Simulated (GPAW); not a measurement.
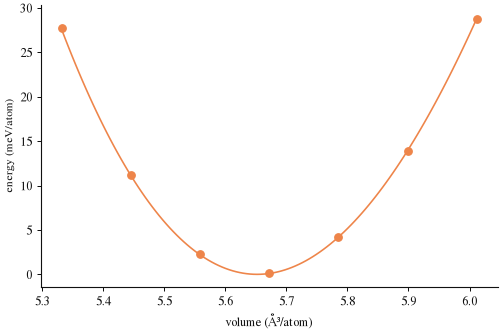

The picture above shows the energy against volume.

Calculation (GPAW 26.7.0): PAW DFT in plane waves, on a grid or in atomic orbitals, no spin polarisation; energies at scaled volumes of the given cell, shape and fractions fixed, counted from the fit's minimum, third-order Birch-Murnaghan fit. Level: PBEint.

Question: For which of these solids was it computed?
A. Au, Fm-3m (No. 225)
B. NaF, Fm-3m (No. 225)
C. C, Fd-3m (No. 227)

Answer: C, C: energy from 0.10 meV/atom to 28.77 meV/atom, V0 5.652 Å³/atom, B0 444 GPa. The others give: NaF, energy from 0.03 meV/atom to 19.67 meV/atom, V0 12.96 Å³/atom, B0 46.8 GPa; Au, energy from 0.30 meV/atom to 92.44 meV/atom, V0 17.43 Å³/atom, B0 165 GPa.

For Au, limits of the calculation: spin-orbit coupling left out, heavy elements.

Run times: 3 timed runs behind this (PBEint equation of state) took 57 s to 1.7 min of wall time each, on one thread of Arm Neoverse V1. The hosts were shared with other jobs.
